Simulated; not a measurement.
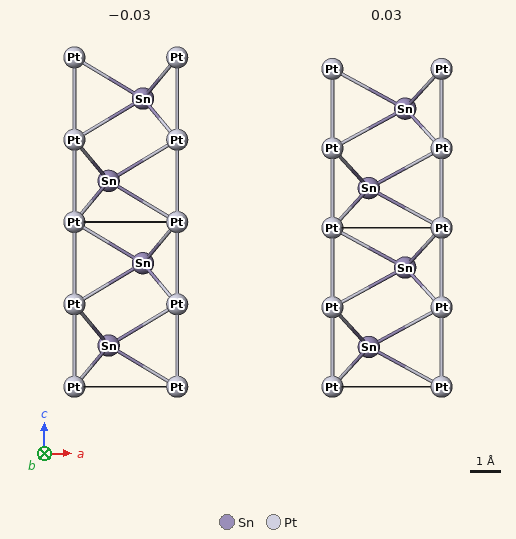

Solid SnPt (set up in P6_3/mmc), under biaxial strain in the a–b plane (c relaxed, atoms fixed by symmetry), with energies (extrapolated to zero smearing) counted from the relaxed crystal, which is the row at zero. The picture shows the first and the last member. The picture is a ball-and-stick view of the cell of the calculation, repeated 1 × 1 × 2 with one cell outlined, seen along the b axis.

Computed with an electronic-structure code: DFT PBE, scalar-relativistic, plane waves, PAW. Settings: plane-wave cutoff 420 eV; k-point mesh 12 × 12 × 10; occupations gaussian; smearing width 0.1 eV; no spin polarisation; force threshold 0.008 eV/Å.

```
strain  energy (meV/atom)  a (Å)  c (Å)
 −0.03              28.40  4.059  5.630
 −0.02              12.43  4.101  5.583
 −0.01               2.99  4.143  5.544
   0.0               0.00  4.185  5.510
  0.01                  ?      ?      ?
  0.02              12.24  4.269  5.456
  0.03              26.66  4.310  5.433
```

### One row is withheld. What does the calculation give there?

A parabola through three neighbouring rows (0.0, 0.02, 0.03) gives, with Lagrange weights, (0.3333)(0.00) + (1.0000)(12.24) + (−0.3333)(26.66) = 3.35 meV/atom. The calculation gives 3.20 meV/atom (a = 4.227 Å, c = 5.482 Å). The estimate is 0.15 meV/atom too high. From the first member to the last: Pt–Sn 2.734 → 2.835 Å, Pt–Pt 2.815 → 2.716 Å.

The whole series:

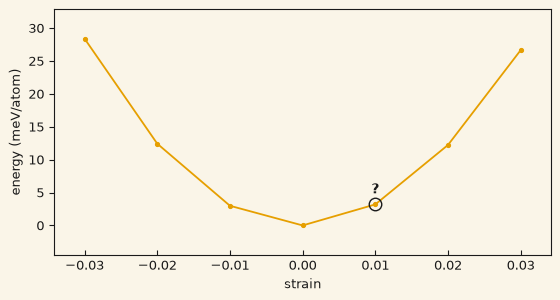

Wall-clock times with 4 atoms in the input, where recorded: PBE single point, 33 s; PBE cell relaxation (6 runs), 2.1 to 3 min each. They ran on one thread of Arm Neoverse N1. Launch command: `dft run input.yaml --threads 1 --pin off --max-ram 2560MiB --backend cpu --events-out ev --progress --plain --runs-dir out`. Each time covers all that its run computed. The hosts were shared with other jobs. The program was a development build.
